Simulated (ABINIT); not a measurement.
# Run report: Au, band-structure run (part 4 of 4)

Au (Im-3m, 1 atom in the cell); Kohn-Sham DFT of a periodic cell, LDA, JTH PAW PBE v2.0, no spin polarisation (ABINIT 10.8.3); cutoff 653.07 eV, 11×11×11 k-mesh, fermi-dirac of 0.05 eV. The structure derives from a Materials Project entry.

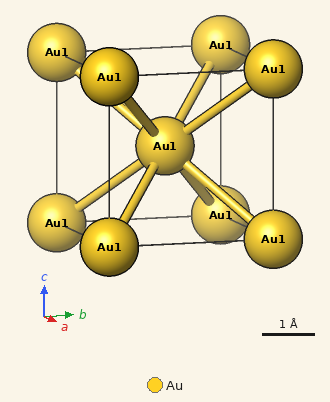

Figure 1. The structure as given in the input (ball-and-stick view of the cell 2 times as large as that of the calculation, set on its symmetry axes, seen slightly off an axis; atoms are numbered from 1 in the order of the input). An atom can appear more than once, as a periodic image.

**Input file**
```
# Datasets: ground state, then fixed potential
ndtset 2

# Pseudopotentials
pp_dirpath "./"
pseudos "Au.GGA_PBE-JTH.xml"

# Structure
acell 3*1.0
rprim
    -3.1317845248     3.1317845248     3.1317845248
     3.1317845248    -3.1317845248     3.1317845248
     3.1317845248     3.1317845248    -3.1317845248
ntypat 1
znucl 79
natom 1
typat 1
xred
     0.0000000000     0.0000000000     0.0000000000

# Plane-wave basis
ecut 24.0
pawecutdg 46.0

# Exchange and correlation
ixc 7

# Bands and occupations
occopt 3
tsmear 0.05 eV

# SCF cycle
nstep 100

# Output
iomode 3
prtwf 0
prteig 0
prtebands 0
enunit 1
prtden1 1
prtvha1 1
prtvclmb1 1
prtpot1 1

# Dataset 1
kptopt1 1
ngkpt1 11 11 11
nshiftk1 1
shiftk1 0.0 0.0 0.0
nband1 10
tolvrs1 1.0e-9

# Dataset 2: bands along G-H-N-G-P-H
iscf2 -2
getden2 1
nband2 16
nbdbuf2 4
tolwfr2 1.0e-11
kptopt2 -5
ndivsm2 8
prteig2 1
kptbounds2
     0.0000000000     0.0000000000     0.0000000000
     0.5000000000    -0.5000000000     0.5000000000
     0.0000000000     0.0000000000     0.5000000000
     0.0000000000     0.0000000000     0.0000000000
     0.2500000000     0.2500000000     0.2500000000
     0.5000000000    -0.5000000000     0.5000000000
```

Command:
```bash
abinit run.abi > log 2>&1
```

**Key numbers**

```csv
quantity,value
outcome,converged
space group (tolerance 0.01 Å),Im-3m (229)
electrons treated,11
free energy,−934.1368 eV
Fermi energy,6.257 eV
gap on the k-point mesh,none (metallic)
pressure,−12.42 GPa
largest force (length of the vector),under 0.001 eV/Å
hardware,"1 thread of Arm Neoverse V1, 24 GiB of memory available, shared host"
wall time,26 s
peak memory,0.09 GiB
```

Spin–orbit coupling is left out, which matters for Au. The cell is under a tension of 12.4 GPa at this level, so it is not at its volume of zero pressure.
